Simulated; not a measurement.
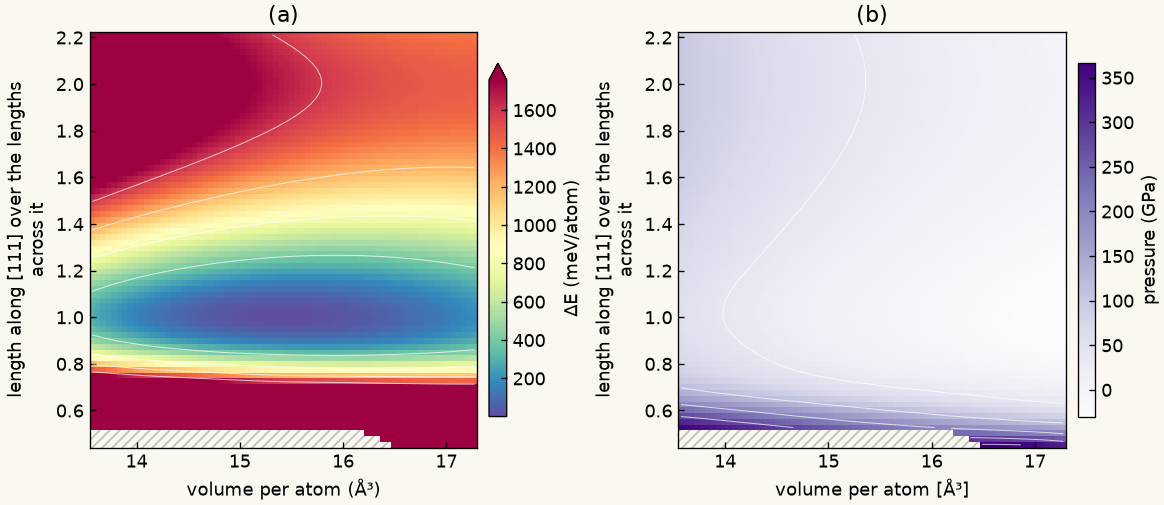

W (Im-3m, No. 229; 1 atom in the cell). The energy is mapped over volume and the cell's shape. First axis: volume per atom. Second axis: length along [111] over the lengths across it, relative to the cubic cell. Nothing is relaxed (symmetry fixes all fractional coordinates). The scan uses a 7 × 9 grid. At 5 points there is no value (left out of the scan, as a rule where atoms come close). Points are written as (first, second). All energies are given in meV/atom relative to the lowest grid point. These are results of an electronic-structure code, DFT LDA, scalar-relativistic, plane waves, PAW, not measurements. Settings: cutoff 420 eV, k-mesh 22×22×22, gaussian smearing 0.15 eV, no spin polarisation.

Panel (a) is the energy; panel (b) is the computed pressure, in GPa.

Drawn: a smooth colour map with a few white contour lines, one colour for all values above the top of the scale, hatched blanks where no value was computed. Between grid points the surface is interpolated.

Q: How does the pressure vary over the map, and what is it at the lowest grid point?

A: Leaving out the highest fifth of the energies, it runs from −30 GPa at (17.27 Å³, 1.000) [bcc] to 97 GPa at (13.57 Å³, 1.813). At the lowest grid point, (15.42 Å³, 1.000) [bcc], it is 0 GPa. The pressure is minus the slope of the energy with volume, so it vanishes at the true minimum, which need not be a grid point.

PAW datasets: the set soft_1.

The run behind this took 12 min of wall time on one thread of Arm Neoverse V1. Launch command: `dft run input.yaml --threads 1 --pin off --max-ram 2048MiB --backend cpu --events-out ev --progress --plain --runs-dir out`. The host was shared, and the program was a development build.
